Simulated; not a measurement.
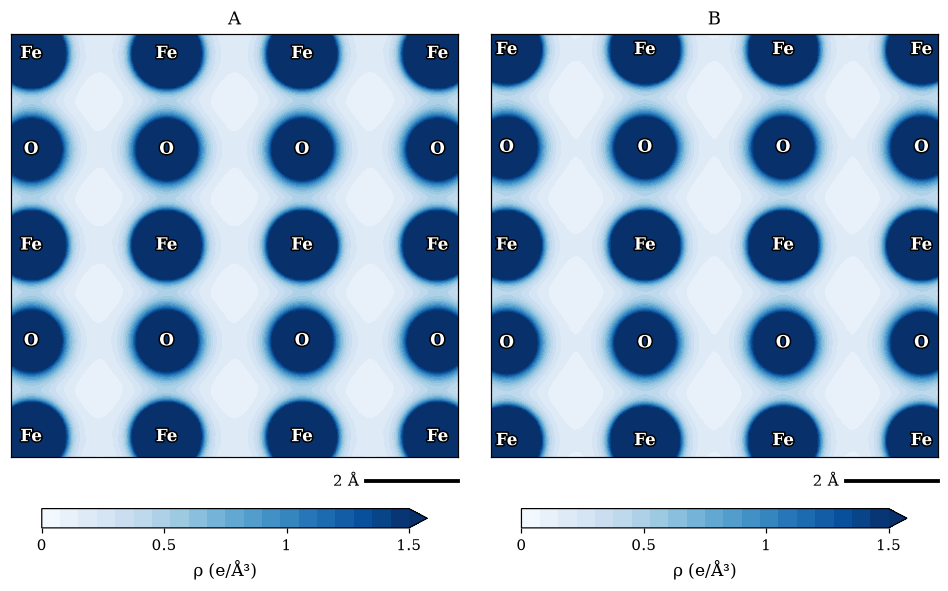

FeO. The valence charge density (pseudo) of two cells that differ in size, on the (101̄) plane of each (indices in the axes of the calculation cell), at one length scale and on one colour scale; one has 9.0 and the other 9.6 Å³ an atom.

Space group Fm-3m; spin-polarised.

The calculation used DFT PBEsol, scalar-relativistic, plane waves, PAW.

Core electrons are frozen (PAW), and the valence fields are smoothed inside the atomic spheres.

### Which panel shows the smaller cell, and what does the compression change?

Panel A is the smaller cell, by 6 % in volume. From the larger cell to the smaller, the shortest Fe–O contact goes from 2.12 to 2.08 Å, and the density at its midpoint from 0.44 to 0.48 e/Å³; the pressure goes from 0.0 to 14 GPa.

Wall times with 2 atoms in the input: PBEsol single point, 12 s on one thread of Arm Neoverse V2; PBEsol cell relaxation, 18 s on 2 threads of Arm Neoverse V1. This isn't a like-for-like benchmark. The hosts were shared with other jobs. The program was a development build.
